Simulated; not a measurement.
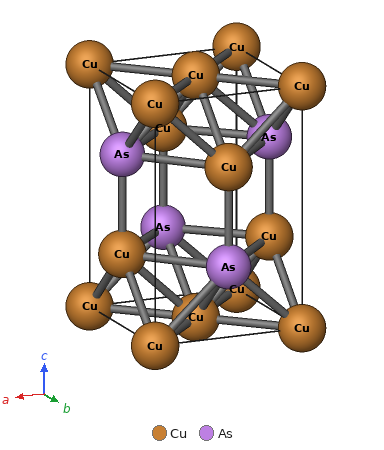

Figure: ball-and-stick view from a general direction. Lines trace the edges of the conventional unit cell.

> Count the atoms and give the formula.

Cu$_{2}$As. The cell holds 4 Cu, 2 As, counting shared atoms by their share.

> Give the crystal system and centring.

Primitive tetragonal.

> Which of the 230 space groups is it?

P4/nmm (No. 129), with Cu on 2a, Cu on 2c and As on 2c.

> How do the bonded atoms link up through the crystal?

The bonds build a three-dimensional framework.

Starting structure: a structure as deposited in the Crystallography Open Database. Earlier steps of the study, as a rule a relaxation of our own, may have changed the cell and positions, so they can lie some per cent off the listed ones. The program was used for an electronic-structure calculation on it.

Timing: a run of the PBEsol single point behind this (6 atoms in its input) needed 13 s (wall time) on one thread of Intel Xeon Platinum 8488C (Sapphire Rapids), with a peak memory of 0.54 GiB. The host was shared, so the time is rough. The program was a development build.
